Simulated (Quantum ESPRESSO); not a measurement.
Electronic-structure run, with input and output: CuCl$_{2}$ (part 2 of 2)

CuCl$_{2}$ (3 atoms in the cell); Kohn-Sham DFT of a periodic cell, PBEsol, GBRV 1.5 PBEsol, no spin polarisation (Quantum ESPRESSO 7.5); cutoff 761.92 eV, 6×6×6 k-mesh, fermi-dirac of 0.05 eV. The structure derives from a Materials Project entry.

Geometry of the input (Å; fractional positions):
```
4.5206  0.0000  0.0000
0.0000  4.5206  0.0000
0.0000  0.0000  4.3177
Cu 0.0000  0.0000  0.0000
Cl 0.0000  0.5000  0.0000
Cl 0.5000  0.0000  0.0000
```

### Output, continued
```
     iteration # 12     ecut=    56.00 Ry     beta= 0.50
     Davidson diagonalization with overlap
     ethr =  4.16E-10,  avg # of iterations =  5.0

     negative rho (up, down):  3.030E-02 0.000E+00

     total energy              =    -469.97600597 Ry
     estimated scf accuracy    <       0.00000003 Ry

     iteration # 13     ecut=    56.00 Ry     beta= 0.50
     Davidson diagonalization with overlap
     ethr =  9.63E-11,  avg # of iterations =  1.7

     negative rho (up, down):  3.030E-02 0.000E+00

     total energy              =    -469.97600597 Ry
     estimated scf accuracy    <       0.00000003 Ry

     iteration # 14     ecut=    56.00 Ry     beta= 0.50
     Davidson diagonalization with overlap
     ethr =  8.31E-11,  avg # of iterations =  1.0

     negative rho (up, down):  3.030E-02 0.000E+00

     End of self-consistent calculation

          k = 0.0000 0.0000 0.0000 (  4191 PWs)   bands (ev):

  -110.4615 -68.1844 -68.1844 -67.6860 -13.7178 -12.5696  -2.9791  -2.9791
    -1.2155  -1.0941  -0.8515  -0.7852  -0.7852  -0.6518   0.0857   0.2125
     0.2125   3.5275   7.2234  10.2274  11.0896  11.2683  12.4688  12.5009

          k = 0.0000 0.0000 0.1634 (  4215 PWs)   bands (ev):

  -110.4615 -68.1844 -68.1844 -67.6861 -13.7077 -12.5635  -2.9650  -2.9650
    -1.3004  -1.2147  -0.8508  -0.7924  -0.7924  -0.6017   0.0019   0.2198
     0.2198   3.7086   7.4962   9.8815  11.1399  11.3896  11.5123  11.5123

          k = 0.0000 0.0000 0.3268 (  4212 PWs)   bands (ev):

  -110.4615 -68.1844 -68.1844 -67.6861 -13.6875 -12.5514  -2.9363  -2.9363
    -1.6341  -1.2132  -0.8491  -0.8069  -0.8069  -0.5480  -0.1595   0.2346
     0.2346   4.0878   7.8054   9.5259  10.6261  10.6261  11.2466  11.7134

          k = 0.0000 0.0000-0.4902 (  4212 PWs)   bands (ev):

  -110.4615 -68.1844 -68.1844 -67.6861 -13.6772 -12.5452  -2.9218  -2.9218
    -1.7806  -1.2124  -0.8481  -0.8143  -0.8143  -0.5288  -0.2375   0.2420
     0.2420   4.3015   7.6968   9.7091  10.3149  10.3149  11.3033  11.7478

          k = 0.0000 0.1561 0.0000 (  4209 PWs)   bands (ev):

  -110.4615 -68.1844 -68.1844 -67.6860 -13.6335 -12.6306  -3.3645  -2.9038
    -1.3742  -1.2777  -0.7842  -0.7490  -0.6655  -0.6244   0.1252   0.2149
     0.2718   4.1960   7.4805  10.4043  10.5624  11.3342  11.4987  12.6502

          k = 0.0000 0.1561 0.1634 (  4215 PWs)   bands (ev):

  -110.4615 -68.1844 -68.1844 -67.6861 -13.6237 -12.6243  -3.3522  -2.8902
    -1.4062  -1.3722  -0.7912  -0.7790  -0.7330  -0.5717   0.1303   0.1628
     0.2788   4.3639   7.7041   9.5807  10.9046  11.3754  11.6855  11.9253

          k = 0.0000 0.1561 0.3268 (  4228 PWs)   bands (ev):

  -110.4615 -68.1844 -68.1844 -67.6861 -13.6038 -12.6115  -3.3272  -2.8624
    -1.6643  -1.3681  -0.8835  -0.8055  -0.7293  -0.5306   0.0121   0.1925
     0.2929   4.7329   7.6731   9.3812  10.6188  10.7890  11.5156  12.5954

          k = 0.0000 0.1561-0.4902 (  4198 PWs)   bands (ev):

  -110.4615 -68.1844 -68.1844 -67.6861 -13.5938 -12.6051  -3.3146  -2.8483
    -1.7889  -1.3660  -0.9279  -0.8128  -0.7254  -0.5140  -0.0453   0.2100
     0.3000   4.9599   7.3617   9.8798  10.1605  10.4838  11.5790  12.8968

          k = 0.0000 0.3122 0.0000 (  4212 PWs)   bands (ev):

  -110.4615 -68.1844 -68.1844 -67.6860 -13.4095 -12.8084  -3.9459  -2.7021
    -1.7181  -1.4901  -0.7821  -0.7311  -0.6469  -0.5692   0.1023   0.3661
     0.4673   5.7432   8.1819   9.4838  10.0641  11.5273  11.9555  12.7730

          k = 0.0000 0.3122 0.1634 (  4209 PWs)   bands (ev):

  -110.4615 -68.1844 -68.1844 -67.6861 -13.4003 -12.8012  -3.9350  -2.6896
    -1.7138  -1.5685  -0.7888  -0.7566  -0.7001  -0.5891   0.1430   0.3728
     0.4053   5.8744   8.1966   8.9319  10.9781  11.6512  11.8852  12.2883

          k = 0.0000 0.3122 0.3268 (  4225 PWs)   bands (ev):

  -110.4615 -68.1844 -68.1844 -67.6861 -13.3818 -12.7869  -3.9128  -2.6642
    -1.7312  -1.7050  -0.9512  -0.8027  -0.6860  -0.5731   0.2146   0.2976
     0.3864   6.1994   7.4357   9.3100  11.2582  11.3749  12.2365  12.6208

          k = 0.0000 0.3122-0.4902 (  4236 PWs)   bands (ev):

  -110.4615 -68.1844 -68.1844 -67.6861 -13.3725 -12.7796  -3.9015  -2.6512
    -1.8145  -1.7007  -1.0437  -0.8099  -0.6754  -0.5624   0.2437   0.2561
     0.3934   6.6411   6.7606   9.5875  10.9772  11.2301  12.3420  12.9470

          k = 0.0000-0.4682 0.0000 (  4192 PWs)   bands (ev):

  -110.4615 -68.1844 -68.1844 -67.6860 -13.1827 -13.0122  -4.1847  -2.5343
    -1.9487  -1.5701  -0.7810  -0.7764  -0.6667  -0.5406   0.1300   0.4049
     0.5901   6.8348   8.5917   9.1377   9.9983  10.5595  12.4148  12.6066

          k = 0.0000-0.4682 0.1634 (  4226 PWs)   bands (ev):

  -110.4615 -68.1844 -68.1844 -67.6861 -13.1744 -13.0041  -4.1742  -2.5224
    -1.9432  -1.6353  -0.7877  -0.7576  -0.7395  -0.5943   0.1751   0.4116
     0.5267   6.7932   8.6617   8.8776  10.6294  10.8212  12.2012  12.7374

          k = 0.0000-0.4682 0.3268 (  4212 PWs)   bands (ev):

  -110.4615 -68.1844 -68.1844 -67.6861 -13.1577 -12.9877  -4.1528  -2.4983
    -1.9322  -1.7660  -0.9648  -0.8013  -0.7211  -0.5971   0.2589   0.4175
     0.4253   6.6185   8.2279   9.3452  10.7670  11.7404  12.5385  12.5406

          k = 0.0000-0.4682-0.4902 (  4220 PWs)   bands (ev):

  -110.4615 -68.1844 -68.1844 -67.6861 -13.1493 -12.9795  -4.1419  -2.4860
    -1.9267  -1.8314  -1.0756  -0.8084  -0.7033  -0.5920   0.3007   0.3703
     0.4322   6.4905   8.1103   9.5088  10.8253  11.5276  12.4537  13.1037

          k = 0.1561 0.1561 0.0000 (  4209 PWs)   bands (ev):

  -110.4615 -68.1844 -68.1844 -67.6860 -13.5543 -12.6785  -3.5701  -3.0941
    -1.6879  -1.3287  -1.0442  -0.5832  -0.4378  -0.3488  -0.0857   0.2823
     0.7219   4.6477   7.7266   9.7987  10.6554  11.1393  11.6683  12.9047

          k = 0.1561 0.1561 0.1634 (  4206 PWs)   bands (ev):

  -110.4615 -68.1844 -68.1844 -67.6861 -13.5446 -12.6719  -3.5548  -3.0856
    -1.6831  -1.4450  -1.0756  -0.5694  -0.4309  -0.3966  -0.0635   0.2151
     0.7272   4.8100   7.8740   9.1701  10.9383  11.2372  11.7396  12.2946

          k = 0.1561 0.1561 0.3268 (  4221 PWs)   bands (ev):

  -110.4615 -68.1844 -68.1844 -67.6861 -13.5252 -12.6588  -3.5238  -3.0683
    -1.6852  -1.6642  -1.1439  -0.5573  -0.4426  -0.4171  -0.0291   0.0945
     0.7376   5.1811   7.4524   9.2384  10.7270  11.0143  11.8258  12.7254

          k = 0.1561 0.1561-0.4902 (  4210 PWs)   bands (ev):

  -110.4615 -68.1844 -68.1844 -67.6861 -13.5154 -12.6521  -3.5081  -3.0595
    -1.7898  -1.6672  -1.1806  -0.5619  -0.4454  -0.4101  -0.0136   0.0406
     0.7427   5.4377   7.0097   9.5887  10.4494  10.8377  11.8895  13.6648

          k = 0.1561 0.3122 0.0000 (  4219 PWs)   bands (ev):

  -110.4615 -68.1844 -68.1844 -67.6860 -13.3459 -12.8237  -4.1372  -3.0753
    -2.1411  -1.4871  -1.1352  -0.5448  -0.3331  -0.1401   0.1934   0.4768
     0.9619   5.9396   8.4109   8.9798  10.0328  11.1686  11.9035  12.6483

          k = 0.1561 0.3122 0.1634 (  4212 PWs)   bands (ev):

  -110.4615 -68.1844 -68.1844 -67.6861 -13.3369 -12.8165  -4.1227  -3.0679
    -2.1323  -1.5636  -1.1903  -0.5175  -0.3229  -0.2062   0.2059   0.4142
     0.9730   6.0424   8.1120   8.8473  10.6249  11.3763  11.8987  12.0700

          k = 0.1561 0.3122 0.3268 (  4201 PWs)   bands (ev):

  -110.4615 -68.1844 -68.1844 -67.6861 -13.3187 -12.8020  -4.0934  -3.0528
    -2.1144  -1.7230  -1.3037  -0.4576  -0.3288  -0.2880   0.2291   0.3050
     0.9948   6.2469   7.2682   9.2318  11.2387  11.3044  12.0752  12.3547

          k = 0.1561 0.3122-0.4902 (  4212 PWs)   bands (ev):

  -110.4615 -68.1844 -68.1844 -67.6861 -13.3096 -12.7947  -4.0786  -3.0451
    -2.1050  -1.8050  -1.3617  -0.4049  -0.3896  -0.2826   0.2408   0.2570
     1.0059   6.3931   6.8688   9.3279  11.2649  11.3611  12.1733  12.8277

          k = 0.1561-0.4682 0.0000 (  4206 PWs)   bands (ev):

  -110.4615 -68.1844 -68.1844 -67.6860 -13.1339 -13.0039  -4.3892  -3.0194
    -2.3443  -1.5647  -1.1448  -0.5339  -0.3800  -0.0895   0.4921   0.5945
     0.8995   6.9990   8.6508   8.7155  10.0731  10.4097  11.6792  12.2685

          k = 0.1561-0.4682 0.1634 (  4222 PWs)   bands (ev):

  -110.4615 -68.1844 -68.1844 -67.6861 -13.1257 -12.9958  -4.3752  -3.0123
    -2.3340  -1.6279  -1.2070  -0.5045  -0.3676  -0.1602   0.4984   0.5329
     0.9179   6.8153   8.4168   8.9803  10.4326  10.6018  11.8979  11.9616

          k = 0.1561-0.4682 0.3268 (  4214 PWs)   bands (ev):

  -110.4615 -68.1844 -68.1844 -67.6861 -13.1093 -12.9796  -4.3467  -2.9979
    -2.3131  -1.7560  -1.3411  -0.4380  -0.3427  -0.2819   0.4238   0.5142
     0.9557   6.3542   8.2861   9.2518  10.5404  11.5119  11.8140  12.4975

          k = 0.1561-0.4682-0.4902 (  4200 PWs)   bands (ev):

  -110.4615 -68.1844 -68.1844 -67.6861 -13.1010 -12.9714  -4.3323  -2.9906
    -2.3024  -1.8207  -1.4118  -0.3714  -0.3648  -0.3301   0.3774   0.5212
     0.9757   6.1149   8.2838   9.2329  10.6298  11.7821  12.2099  12.3728

          k = 0.3122 0.3122 0.0000 (  4216 PWs)   bands (ev):

  -110.4615 -68.1844 -68.1844 -67.6860 -13.1877 -12.8825  -4.6556  -3.3314
    -2.6360  -1.4988  -1.4035  -0.4969  -0.0839   0.2845   0.5210   0.5861
     1.8816   6.6713   8.2023   9.0559   9.7417  10.4068  11.5173  12.0078

          k = 0.3122 0.3122 0.1634 (  4220 PWs)   bands (ev):

  -110.4615 -68.1844 -68.1844 -67.6861 -13.1791 -12.8751  -4.6376  -3.3282
    -2.6234  -1.5710  -1.4556  -0.4567  -0.0755   0.2153   0.4602   0.5945
     1.8861   6.5321   7.8198   9.2175  10.1205  10.9309  11.1404  11.6269

          k = 0.3122 0.3122 0.3268 (  4214 PWs)   bands (ev):

  -110.4615 -68.1844 -68.1844 -67.6861 -13.1619 -12.8601  -4.6012  -3.3218
    -2.5978  -1.7179  -1.5630  -0.3661  -0.0571   0.0903   0.3553   0.6096
     1.8950   6.0140   7.6759   9.1221  10.8645  11.1795  11.7696  11.8814

          k = 0.3122 0.3122-0.4902 (  4218 PWs)   bands (ev):

  -110.4615 -68.1844 -68.1844 -67.6861 -13.1532 -12.8526  -4.5828  -3.3185
    -2.5848  -1.7921  -1.6180  -0.3117  -0.0450   0.0269   0.3096   0.6170
     1.8994   5.7332   7.7002   8.9396  11.2237  11.3859  11.9535  12.5511

          k = 0.3122-0.4682 0.0000 (  4236 PWs)   bands (ev):

  -110.4615 -68.1844 -68.1844 -67.6860 -13.0319 -12.9870  -4.9208  -3.3720
    -2.8231  -1.5540  -1.4444  -0.4857  -0.0769   0.3997   0.6033   0.8661
     2.1947   7.5738   7.8702   8.8377  10.0276  10.1950  10.4852  11.7044

          k = 0.3122-0.4682 0.1634 (  4222 PWs)   bands (ev):

  -110.4615 -68.1844 -68.1844 -67.6861 -13.0240 -12.9791  -4.9024  -3.3694
    -2.8093  -1.6143  -1.5048  -0.4439  -0.0685   0.3337   0.5422   0.8727
     2.2008   6.6915   8.3751   9.0962   9.9472  10.4482  10.9218  11.0822

          k = 0.3122-0.4682 0.3268 (  4224 PWs)   bands (ev):

  -110.4615 -68.1844 -68.1844 -67.6861 -13.0080 -12.9632  -4.8651  -3.3641
    -2.7815  -1.7371  -1.6287  -0.3505  -0.0509   0.2154   0.4373   0.8852
     2.2130   5.7790   8.7329   9.0284   9.7696  11.2719  11.6954  11.7071

          k = 0.3122-0.4682-0.4902 (  4212 PWs)   bands (ev):

  -110.4615 -68.1844 -68.1844 -67.6861 -12.9999 -12.9551  -4.8462  -3.3615
    -2.7674  -1.7992  -1.6917  -0.2965  -0.0416   0.1599   0.3919   0.8914
     2.2193   5.4228   8.7707   8.8556   9.8925  11.5920  12.2551  12.4613

          k =-0.4682-0.4682 0.0000 (  4268 PWs)   bands (ev):

  -110.4615 -68.1844 -68.1844 -67.6860 -12.9785 -12.9785  -5.1970  -3.4413
    -3.0043  -1.5486  -1.5486  -0.4749  -0.0340   0.6078   0.6078   1.1171
     2.7728   7.5289   8.6459   8.7424   8.7424  10.4530  10.4530  11.2672

          k =-0.4682-0.4682 0.1634 (  4212 PWs)   bands (ev):

  -110.4615 -68.1844 -68.1844 -67.6861 -12.9706 -12.9706  -5.1776  -3.4396
    -2.9895  -1.6076  -1.6076  -0.4317  -0.0259   0.5478   0.5478   1.1219
     2.7757   6.5204   8.9929   8.9929   9.6179   9.8946  10.7418  10.7418

          k =-0.4682-0.4682 0.3268 (  4212 PWs)   bands (ev):

  -110.4615 -68.1844 -68.1844 -67.6861 -12.9549 -12.9549  -5.1384  -3.4360
    -2.9595  -1.7277  -1.7277  -0.3366  -0.0089   0.4442   0.4442   1.1314
     2.7817   5.4817   8.9151   9.3744   9.3744  10.5235  11.6746  11.6746

          k =-0.4682-0.4682-0.4902 (  4200 PWs)   bands (ev):

  -110.4615 -68.1844 -68.1844 -67.6861 -12.9470 -12.9470  -5.1186  -3.4342
    -2.9444  -1.7884  -1.7884  -0.2837  -0.0001   0.3995   0.3995   1.1362
     2.7846   5.0872   8.5699   9.5144   9.5144  10.8272  12.5018  12.5018

     the Fermi energy is     0.9478 ev

!    total energy              =    -469.97600597 Ry
     estimated scf accuracy    <          3.4E-10 Ry
     smearing contrib. (-TS)   =      -0.00206153 Ry
     internal energy E=F+TS    =    -469.97394444 Ry

     The total energy is F=E-TS. E is the sum of the following terms:
     one-electron contribution =    -497.85987997 Ry
     hartree contribution      =     255.73042985 Ry
     xc contribution           =     -56.95785339 Ry
     ewald contribution        =    -170.88664094 Ry

     convergence has been achieved in  14 iterations

     negative rho (up, down):  3.030E-02 0.000E+00

     Forces acting on atoms (cartesian axes, Ry/au):

     atom    1 type  1   force =     0.00000000    0.00000000    0.00000000
     atom    2 type  2   force =     0.00000000    0.00000000    0.00000000
     atom    3 type  2   force =     0.00000000    0.00000000    0.00000000

     Total force =     0.000000     Total SCF correction =     0.000000

     Computing stress (Cartesian axis) and pressure

     negative rho (up, down):  3.030E-02 0.000E+00
          total   stress  (Ry/bohr**3)                   (kbar)     P=      -16.70
  -0.00016828   0.00000000   0.00000000          -24.76        0.00        0.00
   0.00000000  -0.00016828   0.00000000            0.00      -24.76        0.00
   0.00000000   0.00000000  -0.00000397            0.00        0.00       -0.58

=------------------------------------------------------------------------------=
   JOB DONE.
=------------------------------------------------------------------------------=
```

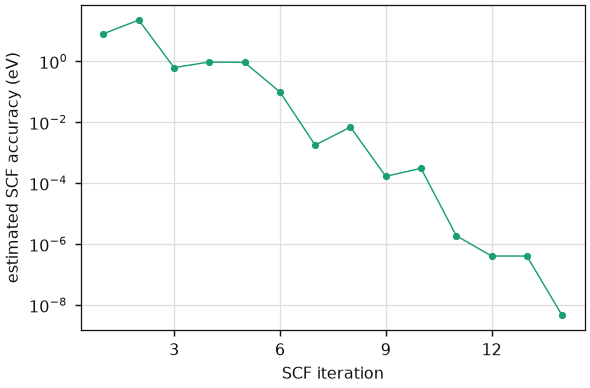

**Figure 1.** Convergence of the self-consistent field: estimated SCF accuracy against the iteration. The field takes 14 iterations in all.

The PBEsol band structure behind this (3 atoms in its input) took 2 min of wall time on 2 MPI ranks of Intel Xeon Platinum 8375C (Ice Lake). The host was shared, so the time is rough.
